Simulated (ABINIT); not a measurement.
Run report: SiO2, single-point calculation (part 2 of 3)

Continued. System: SiO2 (Ama2, 12 atoms in the cell). Method: Kohn-Sham DFT of a periodic cell, BLYP, JTH PAW PBE v2.0, no spin polarisation (ABINIT 10.8.3); cutoff 625.86 eV, 3×4×4 k-mesh, methfessel-paxton of 0.1 eV. The structure derives from a Materials Project entry.

Geometry of the input (Å; fractional positions):
```
8.2771  0.0000  0.0000
0.0000  4.4043  2.4810
0.0000  -4.4043  2.4810
Si 0.0627  0.6598  0.3313
Si 0.5627  0.3313  0.6598
Si 0.4373  0.6598  0.3313
Si 0.9373  0.3313  0.6598
O  0.9567  0.9681  0.5347
O  0.5000  0.3966  0.3966
O  0.0433  0.5347  0.9681
O  0.7500  0.4264  0.7388
O  0.4567  0.5347  0.9681
O  0.2500  0.7388  0.4264
O  0.5433  0.9681  0.5347
O  0.0000  0.3966  0.3966
```

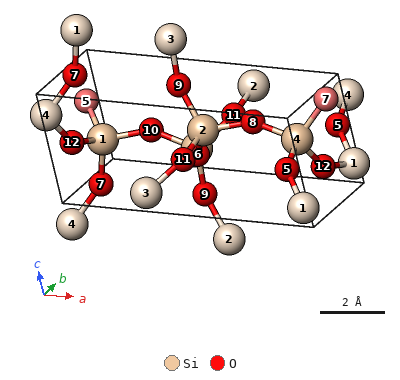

**Figure 1.** The structure as given in the input (ball-and-stick view of the cell of the calculation, seen slightly off an axis; neighbours outside the cell are drawn fainter; atoms are numbered from 1 in the order of the input). An atom can appear more than once, as a periodic image.

Log, continued
```
 ------------------------------------------------
 Atom  Sphere_radius  Integrated_density
    1        1.90945          1.99352016
    2        1.90945          1.99352016
    3        1.90945          1.99352016
    4        1.90945          1.99352016
    5        1.41465          4.76435320
    6        1.41465          4.74625672
    7        1.41465          4.76435320
    8        1.41465          4.74785275
    9        1.41465          4.76435320
   10        1.41465          4.74785275
   11        1.41465          4.76435320
   12        1.41465          4.74625672

================================================================================

 ----iterations are completed or convergence reached----

 Mean square residual over all n,k,spin=   20.254E-08; max=  57.625E-06
   0.0000  0.0000  0.0000    1  2.96677E-09 kpt; spin; max resid(k); each band:
  3.78E-11 8.54E-10 4.66E-11 1.57E-12 8.30E-12 7.51E-12 3.46E-12 4.40E-12
  7.18E-13 1.08E-12 1.41E-13 3.14E-13 6.85E-13 9.34E-13 3.23E-13 8.30E-13
  9.28E-13 1.10E-12 7.24E-13 1.58E-12 9.27E-13 1.05E-12 1.42E-12 5.91E-13
  8.95E-13 6.18E-13 1.15E-12 3.09E-12 9.83E-13 1.01E-12 4.74E-13 1.01E-12
  1.36E-11 7.49E-12 6.91E-12 1.70E-12 3.22E-12 1.86E-10 2.97E-09 2.29E-09
   0.3333  0.0000  0.0000    1  6.10139E-09 kpt; spin; max resid(k); each band:
  2.99E-12 3.49E-11 6.47E-11 2.07E-11 2.94E-12 3.42E-12 2.05E-12 2.22E-12
  9.14E-13 1.04E-12 3.80E-13 6.22E-13 3.53E-13 7.61E-13 8.00E-13 8.45E-13
  1.17E-12 1.30E-12 1.20E-12 1.14E-12 1.03E-12 1.02E-12 2.15E-12 1.28E-12
  8.49E-13 7.29E-13 1.74E-12 2.03E-12 1.18E-12 1.19E-12 1.54E-12 1.65E-12
  2.14E-11 1.94E-11 3.75E-12 8.15E-12 9.09E-12 6.37E-12 4.90E-10 6.10E-09
   0.0000  0.2500  0.0000    1  1.00354E-10 kpt; spin; max resid(k); each band:
  5.68E-11 1.62E-12 1.00E-10 1.42E-11 8.47E-12 1.65E-12 1.05E-11 3.77E-12
  8.61E-13 1.11E-12 2.99E-13 3.82E-13 7.06E-13 9.34E-13 5.47E-13 7.38E-13
  7.97E-13 1.48E-12 1.42E-12 2.29E-12 1.29E-12 1.53E-12 1.37E-12 1.51E-12
  1.01E-12 1.40E-12 1.37E-12 1.69E-12 1.87E-12 1.18E-12 1.87E-12 1.22E-12
  1.93E-11 3.32E-12 6.95E-12 8.53E-12 1.79E-12 6.18E-12 8.03E-11 9.35E-11
   0.3333  0.2500  0.0000    1  2.30811E-06 kpt; spin; max resid(k); each band:
  1.35E-10 3.77E-11 6.47E-11 3.71E-11 2.74E-12 1.85E-12 4.72E-12 2.60E-12
  8.41E-13 9.57E-13 5.07E-13 5.90E-13 6.47E-13 9.42E-13 6.16E-13 7.35E-13
  1.86E-12 1.90E-12 2.04E-12 9.43E-13 1.67E-12 1.29E-12 1.60E-12 9.18E-13
  1.59E-12 1.32E-12 1.49E-12 2.00E-12 2.04E-12 1.76E-12 1.16E-12 1.88E-12
  3.83E-12 5.53E-12 1.06E-11 1.04E-11 1.50E-11 1.30E-11 1.86E-08 2.31E-06
   0.0000  0.5000  0.0000    1  9.08049E-08 kpt; spin; max resid(k); each band:
  1.53E-12 1.01E-11 1.18E-11 1.45E-11 1.50E-12 4.65E-12 8.07E-13 9.97E-12
  9.22E-13 1.18E-12 1.95E-13 2.17E-13 7.46E-13 8.70E-13 6.00E-13 4.80E-13
  7.74E-13 2.33E-12 9.34E-13 1.33E-12 1.59E-12 7.77E-13 9.27E-13 1.79E-12
  1.41E-12 8.71E-13 1.50E-12 4.73E-13 1.85E-12 1.95E-12 1.49E-12 1.01E-12
  9.28E-12 1.92E-11 2.91E-12 1.46E-12 3.45E-12 1.22E-11 1.16E-11 9.08E-08
   0.3333  0.5000  0.0000    1  8.03670E-07 kpt; spin; max resid(k); each band:
  1.38E-11 1.19E-12 2.17E-10 1.09E-10 1.16E-12 1.22E-11 5.81E-12 1.99E-12
  9.25E-13 8.62E-13 6.73E-13 5.00E-13 6.92E-13 9.28E-13 6.29E-13 5.70E-13
  1.42E-12 1.08E-12 2.03E-12 1.52E-12 1.54E-12 1.50E-12 8.02E-13 1.41E-12
  1.97E-12 1.04E-12 1.78E-12 1.24E-12 1.40E-12 1.12E-12 1.74E-12 2.32E-12
  6.03E-12 1.04E-11 7.39E-12 1.12E-11 3.96E-12 1.06E-11 5.16E-08 8.04E-07
   0.0000  0.2500  0.2500    1  4.89054E-06 kpt; spin; max resid(k); each band:
  6.14E-11 8.57E-11 1.51E-10 9.12E-11 7.80E-12 3.41E-13 5.50E-12 3.13E-12
  8.76E-13 1.68E-13 1.23E-12 2.42E-13 7.66E-13 9.96E-13 1.45E-13 7.20E-13
  2.04E-12 1.34E-12 1.73E-12 2.74E-12 1.77E-12 1.04E-12 8.70E-13 1.33E-12
  1.12E-12 1.73E-12 1.56E-12 1.80E-12 1.52E-12 2.54E-12 2.29E-12 2.36E-12
  6.50E-12 2.23E-12 1.12E-11 8.68E-12 6.51E-12 1.00E-11 9.58E-08 4.89E-06
   0.3333  0.2500  0.2500    1  4.53094E-06 kpt; spin; max resid(k); each band:
  1.25E-12 7.22E-11 7.49E-11 1.67E-11 1.05E-11 3.34E-12 4.25E-12 1.74E-12
  8.59E-13 8.74E-13 7.53E-13 5.94E-13 7.43E-13 8.59E-13 4.57E-13 6.99E-13
  1.57E-12 1.97E-12 2.37E-12 1.35E-12 1.68E-12 1.02E-12 1.94E-12 1.02E-12
  1.49E-12 1.88E-12 1.81E-12 2.77E-12 1.49E-12 1.66E-12 1.65E-12 2.35E-12
  9.04E-12 7.38E-12 9.29E-12 5.66E-12 3.54E-12 8.94E-12 5.85E-07 4.53E-06
   0.0000  0.5000  0.2500    1  1.85163E-06 kpt; spin; max resid(k); each band:
  1.26E-12 5.81E-11 1.00E-10 5.57E-11 7.30E-12 1.05E-12 3.69E-12 2.88E-12
  4.78E-13 8.93E-13 6.04E-13 1.03E-12 8.78E-13 6.08E-13 5.00E-13 6.62E-13
  7.40E-13 1.41E-12 2.30E-12 2.37E-12 1.49E-12 1.96E-12 1.15E-12 9.84E-13
  9.92E-13 1.74E-12 1.60E-12 1.95E-12 1.30E-12 8.55E-13 1.52E-12 1.39E-12
  6.11E-12 1.06E-11 1.96E-11 8.39E-12 2.80E-11 1.02E-07 7.57E-09 1.85E-06
   0.3333  0.5000  0.2500    1  2.97695E-09 kpt; spin; max resid(k); each band:
  5.43E-11 5.25E-10 1.10E-10 1.26E-10 1.22E-11 2.02E-12 9.91E-13 1.23E-12
  5.90E-13 6.32E-13 8.67E-13 1.06E-12 4.91E-13 9.16E-13 5.09E-13 6.83E-13
  1.74E-12 1.96E-12 2.60E-12 1.33E-12 1.11E-12 1.61E-12 1.48E-12 1.59E-12
  1.71E-12 1.53E-12 1.81E-12 1.88E-12 1.45E-12 1.23E-12 1.64E-12 2.17E-12
  7.75E-12 1.55E-11 1.12E-11 1.55E-11 2.86E-12 5.27E-12 1.92E-10 2.98E-09
   0.0000 -0.2500  0.2500    1  6.00939E-07 kpt; spin; max resid(k); each band:
  2.80E-11 1.13E-10 9.20E-11 3.07E-12 9.83E-12 5.52E-13 3.29E-12 4.81E-13
  7.08E-13 8.66E-13 4.77E-13 9.04E-13 3.81E-13 5.32E-13 4.75E-13 7.43E-13
  1.69E-12 1.44E-12 1.35E-12 1.65E-12 1.18E-12 1.60E-12 1.66E-12 1.02E-12
  1.15E-12 1.05E-12 1.50E-12 1.48E-12 1.72E-12 5.34E-13 2.56E-12 1.24E-12
  1.18E-11 1.74E-12 3.49E-12 4.11E-12 1.89E-12 1.28E-10 9.58E-10 6.01E-07
   0.3333 -0.2500  0.2500    1  5.76251E-05 kpt; spin; max resid(k); each band:
  2.20E-10 6.73E-11 7.63E-11 3.87E-12 1.32E-11 1.27E-12 1.85E-12 6.05E-13
  7.15E-13 7.60E-13 7.29E-13 9.18E-13 3.08E-13 4.97E-13 7.57E-13 8.01E-13
  1.64E-12 1.33E-12 1.71E-12 7.25E-13 1.01E-12 1.16E-12 1.77E-12 1.58E-12
  1.55E-12 1.28E-12 2.20E-12 1.38E-12 1.82E-12 1.39E-12 1.28E-12 1.14E-12
  2.26E-11 6.57E-12 1.01E-11 9.70E-12 2.45E-12 4.58E-11 3.54E-08 5.76E-05
   0.0000  0.5000  0.5000    1  3.66285E-05 kpt; spin; max resid(k); each band:
  2.85E-10 6.96E-11 2.19E-10 3.15E-11 1.22E-12 7.57E-12 3.65E-12 5.32E-12
  1.69E-13 1.06E-13 8.29E-13 7.26E-13 1.81E-13 3.97E-14 6.29E-13 8.12E-13
  1.61E-12 1.22E-12 6.77E-13 1.18E-12 1.13E-12 1.66E-12 1.08E-12 8.55E-13
  1.50E-12 1.35E-12 1.41E-12 4.91E-13 1.33E-12 1.71E-12 1.42E-13 1.43E-12
  1.06E-12 9.54E-12 9.41E-12 1.27E-12 1.45E-12 1.32E-12 1.18E-06 3.66E-05
   0.3333  0.5000  0.5000    1  1.73457E-06 kpt; spin; max resid(k); each band:
  3.16E-11 3.32E-11 1.37E-10 9.76E-11 1.00E-11 5.48E-13 1.49E-12 1.70E-12
  3.21E-13 3.83E-13 8.71E-13 9.75E-13 1.06E-13 4.97E-13 3.57E-13 8.36E-13
  1.85E-12 1.49E-12 1.47E-12 1.63E-12 1.45E-12 1.80E-12 1.90E-12 2.70E-12
  1.36E-12 1.44E-12 1.11E-12 8.38E-13 7.86E-13 1.86E-12 3.11E-13 1.71E-12
  3.04E-12 1.20E-11 5.20E-12 1.57E-11 3.82E-12 2.52E-11 2.56E-07 1.73E-06
 reduced coordinates (array xred) for   12 atoms
       0.062670940000      0.659763430000      0.331326520000
       0.562670940000      0.331326520000      0.659763430000
       0.437329060000      0.659763430000      0.331326520000
       0.937329060000      0.331326520000      0.659763430000
       0.956680270000      0.968072120000      0.534674470000
       0.500000000000      0.396583220000      0.396583220000
       0.043319730000      0.534674470000      0.968072120000
       0.750000000000      0.426387480000      0.738768010000
       0.456680270000      0.534674470000      0.968072120000
       0.250000000000      0.738768010000      0.426387480000
       0.543319730000      0.968072120000      0.534674470000
       0.000000000000      0.396583220000      0.396583220000
 rms dE/dt=  2.1129E-02; max dE/dt=  4.5763E-02; dE/dt below (all hartree)
    1      -0.004543167316     -0.002237966364      0.001458483603
    2      -0.004543167316      0.001458483603     -0.002237966364
    3       0.004543167316     -0.002237966364      0.001458483603
    4       0.004543167316      0.001458483603     -0.002237966364
    5       0.045762687748      0.022326828682     -0.023391274710
    6       0.000000000000      0.021654995579      0.021654995579
    7      -0.045762687748     -0.023391274710      0.022326828682
    8       0.000000000000     -0.020862942702     -0.018092767405
    9       0.045762687748     -0.023391274710      0.022326828682
   10      -0.000000000000     -0.018092767405     -0.020862942702
   11      -0.045762687748      0.022326828682     -0.023391274710
   12       0.000000000000      0.021654995579      0.021654995579

 cartesian coordinates (angstrom) at end:
    1      0.51873113216505     1.44654715248282     2.45890942912357
    2      4.65726114436093    -1.44654715248282     2.45890942912357
    3      3.61979888003082     1.44654715248282     2.45890942912357
    4      7.75832889222670    -1.44654715248282     2.45890942912357
    5      7.91850001894131     1.90882972471104     3.72833743267631
    6      4.13853001219588     0.00000000000000     1.96785815271396
    7      0.35856000545044    -1.90882972471104     3.72833743267631
    8      6.20779501829381    -1.37582942843596     2.89076871454109
    9      3.77997000674543    -1.90882972471104     3.72833743267631
   10      2.06926500609794     1.37582942843596     2.89076871454109
   11      4.49709001764632     1.90882972471104     3.72833743267631
   12      0.00000000000000     0.00000000000000     1.96785815271396

 cartesian forces (hartree/bohr) at end:
    1      0.00029045827870     0.00022206255482     0.00009497331865
    2      0.00029045827870    -0.00022206255482     0.00009497331865
    3     -0.00029045827870     0.00022206255482     0.00009497331865
    4     -0.00029045827870    -0.00022206255482     0.00009497331865
    5     -0.00292574553982    -0.00274649432054     0.00012536330863
    6     -0.00000000000000    -0.00000000000000    -0.00460696138500
    7      0.00292574553982     0.00274649432054     0.00012536330863
    8      0.00000000000000     0.00016641702424     0.00416628813043
    9     -0.00292574553982     0.00274649432054     0.00012536330863
   10      0.00000000000000    -0.00016641702424     0.00416628813043
   11      0.00292574553982    -0.00274649432054     0.00012536330863
   12     -0.00000000000000    -0.00000000000000    -0.00460696138500
 frms,max,avg= 1.9879220E-03 4.6069614E-03   0.000E+00  0.000E+00 -1.185E-05 h/b

 cartesian forces (eV/Angstrom) at end:
    1      0.01493596521634     0.01141891568554     0.00488372440358
    2      0.01493596521634    -0.01141891568554     0.00488372440358
    3     -0.01493596521634     0.01141891568554     0.00488372440358
    4     -0.01493596521634    -0.01141891568554     0.00488372440358
    5     -0.15044788466945    -0.14123041636997     0.00644644051987
    6     -0.00000000000000    -0.00000000000000    -0.23689947936093
    7      0.15044788466945     0.14123041636997     0.00644644051987
    8      0.00000000000000     0.00855750745560     0.21423914951404
    9     -0.15044788466945     0.14123041636997     0.00644644051987
   10      0.00000000000000    -0.00855750745560     0.21423914951404
   11      0.15044788466945    -0.14123041636997     0.00644644051987
   12     -0.00000000000000    -0.00000000000000    -0.23689947936093
 frms,max,avg= 1.0222306E-01 2.3689948E-01   0.000E+00  0.000E+00 -6.091E-04 e/A
 length scales=  1.000000000000  1.000000000000  1.000000000000 bohr
              =  0.529177210544  0.529177210544  0.529177210544 angstroms
 Fermi (or HOMO) energy (hartree) =   0.12288   Average Vxc (hartree)=  -0.28867
 Eigenvalues (hartree) for nkpt=  14  k points:
 kpt#   1, nband= 40, wtk=  0.02083, kpt=  0.0000  0.0000  0.0000 (reduced coord)
  -0.71318   -0.69712   -0.66091   -0.63745   -0.63728   -0.63590   -0.63565   -0.63560
  -0.34854   -0.31044   -0.23136   -0.21323   -0.20930   -0.20592   -0.19956   -0.19468
  -0.11325   -0.10521   -0.09094   -0.08586   -0.07719   -0.06915   -0.06828   -0.06671
  -0.06669   -0.06437   -0.03532   -0.03285   -0.03058   -0.01736   -0.00978   -0.00603
   0.20670    0.29249    0.31456    0.33127    0.33822    0.37284    0.37520    0.37887
      occupation numbers for kpt#   1
   2.00000    2.00000    2.00000    2.00000    2.00000    2.00000    2.00000    2.00000
   2.00000    2.00000    2.00000    2.00000    2.00000    2.00000    2.00000    2.00000
   2.00000    2.00000    2.00000    2.00000    2.00000    2.00000    2.00000    2.00000
   2.00000    2.00000    2.00000    2.00000    2.00000    2.00000    2.00000    2.00000
   0.00000    0.00000    0.00000    0.00000    0.00000    0.00000    0.00000    0.00000
 kpt#   2, nband= 40, wtk=  0.04167, kpt=  0.3333  0.0000  0.0000 (reduced coord)
  -0.71016   -0.70254   -0.65353   -0.64187   -0.63698   -0.63643   -0.63597   -0.63579
  -0.34043   -0.32186   -0.22428   -0.21442   -0.20917   -0.20403   -0.20214   -0.19754
  -0.10447   -0.10250   -0.09211   -0.08523   -0.08037   -0.07871   -0.06840   -0.06809
  -0.06626   -0.06518   -0.03377   -0.03241   -0.02524   -0.01877   -0.00990   -0.00815
   0.22175    0.25777    0.33260    0.33511    0.35173    0.35690    0.37436    0.38201
      occupation numbers for kpt#   2
   2.00000    2.00000    2.00000    2.00000    2.00000    2.00000    2.00000    2.00000
   2.00000    2.00000    2.00000    2.00000    2.00000    2.00000    2.00000    2.00000
   2.00000    2.00000    2.00000    2.00000    2.00000    2.00000    2.00000    2.00000
   2.00000    2.00000    2.00000    2.00000    2.00000    2.00000    2.00000    2.00000
   0.00000    0.00000    0.00000    0.00000    0.00000    0.00000    0.00000    0.00000
 kpt#   3, nband= 40, wtk=  0.08333, kpt=  0.0000  0.2500  0.0000 (reduced coord)
  -0.70726   -0.69072   -0.66819   -0.64556   -0.63791   -0.63769   -0.63617   -0.63611
  -0.33355   -0.29622   -0.24974   -0.22028   -0.20626   -0.20262   -0.19238   -0.18812
  -0.11575   -0.10734   -0.09172   -0.09050   -0.08663   -0.07585   -0.07230   -0.06558
  -0.06175   -0.05386   -0.04861   -0.03356   -0.03107   -0.01884   -0.01604   -0.00886
   0.23600    0.31525    0.32309    0.33597    0.35104    0.35652    0.36885    0.36948
      occupation numbers for kpt#   3
```

Timing: the BLYP single point behind this (12 atoms in its input) took 80 s of wall time on 4 MPI ranks of Arm Neoverse V2. Command: `mpirun --bind-to none -np 4 abinit run.abi > log 2>&1`. The host was shared with other jobs, which can slow a run.
